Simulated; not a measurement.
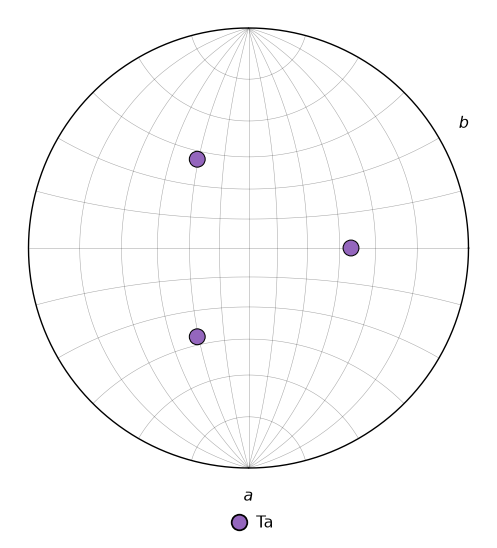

Directions from one selenium atom at (2/3, 1/3, 0.729) to its bonded neighbours, in stereographic projection down c (filled: above the plane of the page or in it, open: below). Crystal: TaSe₂, the end point of a relaxation with the program, DFT PBE+D3(BJ), scalar-relativistic, plane waves, PAW. All values are computed from the atomic coordinates in the standard setting (tolerance 0.002 Å).

Neighbours are counted up to 3.32 Å for Ta.

```
Ta Se
1.0
     3.43977    0.00000    0.00000
    -1.71989    2.97893    0.00000
     0.00000    0.00000    6.14775
Ta Se
1 2
Direct
  0.00000 0.00000 0.00000
  0.66667 0.33333 0.72858
  0.33333 0.66667 0.27142
```

**How many neighbours are there, and at what angles?**

3: 3 Ta at 2.59 Å. Angles between bonds: 83° (3×).

**What is the site's symmetry in the crystal?**

Point group 3m (C3v), order 6: one threefold axis, three mirror planes. In No. 164, P-3m1 this is Wyckoff position 2d.

The PBE+D3(BJ) cell relaxation behind this (6 atoms in its input) took 62 s of wall time on one thread of Intel Xeon 6975P-C (Granite Rapids), with a peak memory of 1 GiB. The host was shared with other jobs. The program was a development build.
